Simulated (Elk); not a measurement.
Input structure:

```
Y Tl
1.0
     3.77760    0.00000    0.00000
     0.00000    3.77760    0.00000
     0.00000    0.00000    3.77760
Y Tl
1 1
Direct
  0.50000 0.50000 0.50000
  0.00000 0.00000 0.00000
```

Q: What does this file describe?

A: This is YTl. It belongs to space group Pm-3m (No. 221) and has a primitive cubic lattice. The structure type is caesium chloride (CsCl, B2) type. Counting shared atoms by their share gives 1 Y, 1 Tl, or 2 atoms. About every Y there are eight Tl in a cubic arrangement at 3.27 Å. Each Tl has eight Y in a cubic arrangement at 3.27 Å. The bonds build a three-dimensional framework.

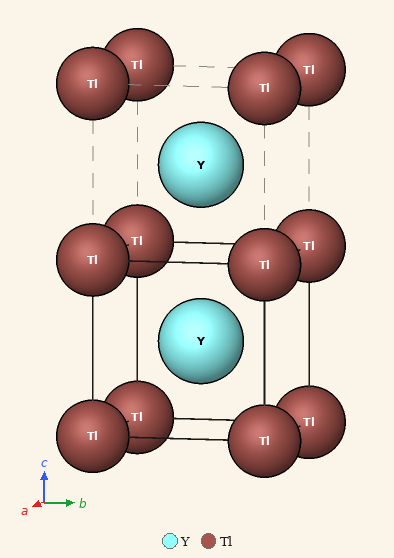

The crystal in a spheres-only representation, seen slightly off an axis. The structure is repeated 1×1×2 times; solid lines mark one conventional unit cell.

It goes back to a structure listed in the Materials Project. Earlier steps of the study may have refined or changed the cell and positions. A calculation with Elk used it as input.

Run time: the Elk run behind this (2 atoms in its input) needed 40 s (wall time) on one thread of Arm Neoverse N1. Launch command: `OMP_NUM_THREADS=1 elk`. The host was shared with other jobs.
